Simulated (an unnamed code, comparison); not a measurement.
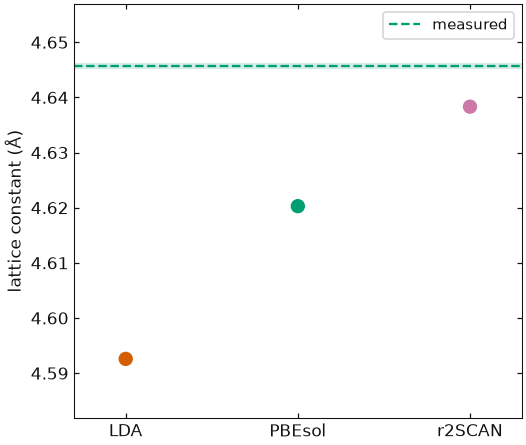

Method: density functional and related methods for the ideal system with static nuclei, beside a published experiment (unnamed code).

Figure. Lattice constant b (Pmmn, standard setting) by several levels of theory beside the measured value for RuB₂ (orthorhombic), space group Pmmn (No. 59).

The measurement: powder XRD, Rietveld; polycrystalline powder.

Settings: LDA: 420 eV, k mesh 12×8×10, own relaxed cell; PBEsol: 420 eV, k mesh 12×8×10, own relaxed cell; r2SCAN: 500 eV, k mesh 12×8×10, own relaxed cell.

The measured value is 4.6457 ± 0.0005 Å. Nearest: r2SCAN. From nearest to farthest: r2SCAN 4.638 (−0.2 %); PBEsol 4.620 (−0.5 %); LDA 4.593 (−1.1 %) (values in Å). All levels lie below the measurement.

Note: about the measurement and the calculation: same cell edge; the paper's a is b in the standard setting, matched by axis and size.

Notes kept with the whole set of runs made for this paper; some concern runs or levels that aren't shown here:
- Plain PBE (with or without D3, U or spin-orbit coupling) is not among the levels shown.

Timing: 8 of the runs behind this (unnamed code; inputs of 6 atoms) took 2.1 s to 44 min of wall time each (median 2.8 min), on 2 to 4 threads of Arm Neoverse V2 or Intel Xeon at 2.5 GHz (Skylake/Cascade Lake). The hosts were shared, so the times are rough. The unnamed code was a development build.
